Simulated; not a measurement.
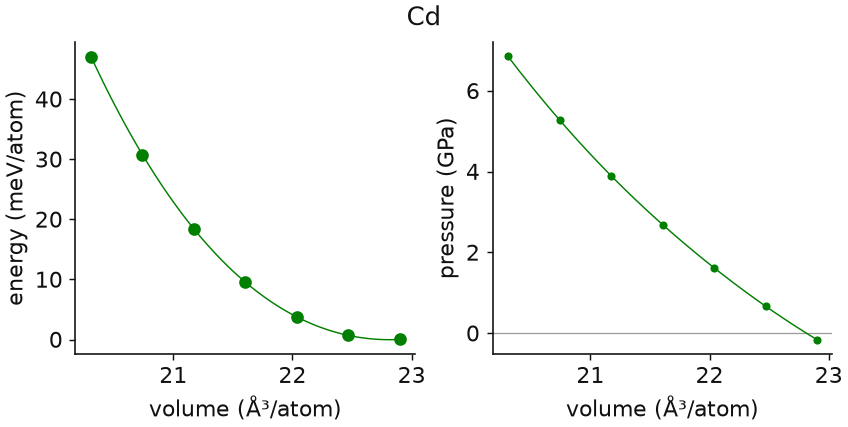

The picture above shows the energy and pressure against volume for Cd, space group P6_3/mmc (No. 194).

Cell as given: a = 3.093 Å, b = 3.093 Å, c = 10.431 Å, α = 90.00°, β = 90.00°, γ = 120.00°; 4 atoms.

Calculation: plane-wave DFT, no spin polarisation; energies at scaled volumes of the given cell, shape and fractions fixed, counted from the fit's minimum, third-order Birch-Murnaghan fit. Level: PBE.

| setting | value |
| --- | --- |
| k mesh | 10×10×3 |
| occupations | Fermi–Dirac |
| smearing width | 0.05 eV |
| potentials | built-in PAW |
| wave cutoff | 420 eV |
| density cutoff | 1680 eV |

Give the values behind the plot as a table.

```json
{"volume (Å³/atom)": "20.31", "energy (meV/atom)": "47.08", "pressure (GPa)": "6.85"}
{"volume (Å³/atom)": "20.74", "energy (meV/atom)": "30.75", "pressure (GPa)": "5.28"}
{"volume (Å³/atom)": "21.17", "energy (meV/atom)": "18.41", "pressure (GPa)": "3.90"}
{"volume (Å³/atom)": "21.61", "energy (meV/atom)": "9.54", "pressure (GPa)": "2.69"}
{"volume (Å³/atom)": "22.04", "energy (meV/atom)": "3.78", "pressure (GPa)": "1.62"}
{"volume (Å³/atom)": "22.47", "energy (meV/atom)": "0.71", "pressure (GPa)": "0.67"}
{"volume (Å³/atom)": "22.90", "energy (meV/atom)": "0.04", "pressure (GPa)": "-0.16"}
```

Caveats: the fit and the printed pressures may not fully agree, or the minimum may lie near the end of the range; the atomic fractions, and in a volume scan the shape, are frozen while scaling, which makes layered, chain and framework solids too stiff.

The PBE equation of state behind this (4 atoms in its input) took 15 s of wall time on 2 threads of Arm Neoverse V2. The host was shared with other jobs. The program was a development build.
